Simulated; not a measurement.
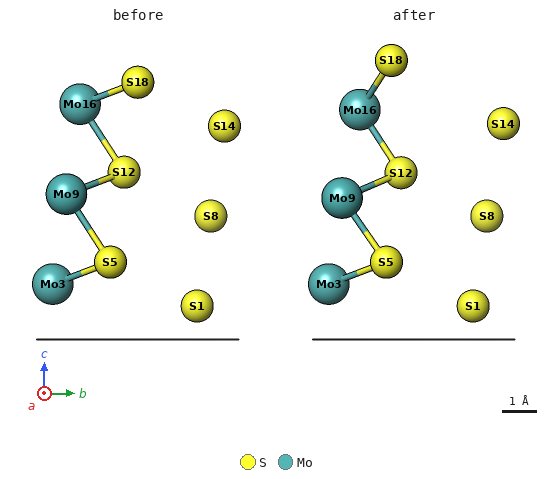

The structure of a slab of composition MoS2 (cut from the R-3m phase) before (left) and after (right) a constrained relaxation, at one scale.

A ball-and-stick model of the cell of the calculation, outlined in the plane, without the vacuum (origin shifted), seen along the a axis.

Case: clean slab, lower half held. The slab is the (1 0 1) face of MoS2. 8 atoms are held fixed.

These are results of DFT PBE+D3(BJ), scalar-relativistic, plane waves, PAW, not measurements.

Input
```yaml
crystal:
  lattice:
    - [6.2669154366, 0.0, 0.0]
    - [-1.5667288591, 6.0271650297, 0.0]
    - [0.0, 0.0, 23.6733296132]
  atoms:
    - { symbol: S, position: [0.4455286917, 0.782114767, 0.3590538441] }
    - { symbol: S, position: [0.9455286917, 0.782114767, 0.3590538441] }
    - { symbol: Mo, position: [0.2668927957, 0.0675711827, 0.3866691261] }
    - { symbol: Mo, position: [0.7668927957, 0.0675711827, 0.3866691261] }
    - { symbol: S, position: [0.5882568996, 0.3530275984, 0.4142844082] }
    - { symbol: S, position: [0.0882568996, 0.3530275984, 0.4142844082] }
    - { symbol: S, position: [0.7124214874, 0.8496859497, 0.472384718] }
    - { symbol: S, position: [0.2124214874, 0.8496859497, 0.472384718] }
    - { symbol: Mo, position: [0.5337855913, 0.1351423654, 0.5] }
    - { symbol: Mo, position: [0.0337855913, 0.1351423654, 0.5] }
    - { symbol: S, position: [0.8551496953, 0.4205987811, 0.527615282] }
    - { symbol: S, position: [0.3551496953, 0.4205987811, 0.527615282] }
    - { symbol: S, position: [0.9793142831, 0.9172571323, 0.5857155918] }
    - { symbol: S, position: [0.4793142831, 0.9172571323, 0.5857155918] }
    - { symbol: Mo, position: [0.800678387, 0.202713548, 0.6133308739] }
    - { symbol: Mo, position: [0.300678387, 0.202713548, 0.6133308739] }
    - { symbol: S, position: [0.1220424909, 0.4881699637, 0.6409461559] }
    - { symbol: S, position: [0.6220424909, 0.4881699637, 0.6409461559] }
basis:
  ecutwfc: 420
kpoints:
  mp_grid: { grid: [5, 5, 1] }
hamiltonian:
  xc: pbe
  dispersion: d3bj
scf:
  occupations: { method: gaussian, width: 0.1 }
output:
  forces: true
  eigenvalues: true
  write_density: true
  write_potential: true
  elf: true
  volumetric_format: npy
relax:
  adjacent_minimum: "off"
  f_tol: 0.03
  max_steps: 70
  constraints: [{ sites: [0, 1, 2, 3, 4, 5, 6, 7] }]
efield:
  axis: 3
  dipole_correction: true
  ramp_width: 0.04
```

Command:
```bash
dft run input.yaml --threads 4 --pin off --max-ram 10240MiB --backend cpu --events-out ev --progress --plain --runs-dir out
```

What changed between the two?

The largest moves, 0.93 Å, are those of S17 and S18. S17 goes at 46° to the normal (+c side). By element the largest moves are S 0.93 Å, Mo 0.20 Å. The lattice vectors keep their values. Some distances before and after: S11–Mo15 2.417 → 2.248 Å, Mo10–S13 2.417 → 2.529 Å, Mo3–Mo10 3.133 → 3.033 Å, S5–Mo9 2.417 → 2.327 Å. Among the angles between lasting bonds that change: S13–Mo16–S18 180.0° → 147.6°, S12–Mo16–S17 80.8° → 107.8°, S13–Mo16–S17 99.2° → 87.9°. The energy falls by 2.234 eV per cell of the calculation in 6 accepted moves (7 points after the start). Largest force component left free by the constraints: 2.6 eV/Å at the start, 0.015 eV/Å at the end. The line search rejected the trial step at point 6 of the run, counted from 0.

A run of the PBE+D3(BJ) relaxation behind this (18 atoms in its input) needed 2.4 min on 4 threads of Intel Xeon 6975P-C (Granite Rapids), with a peak memory of 2.4 GiB. The host was shared, and the program was a development build.
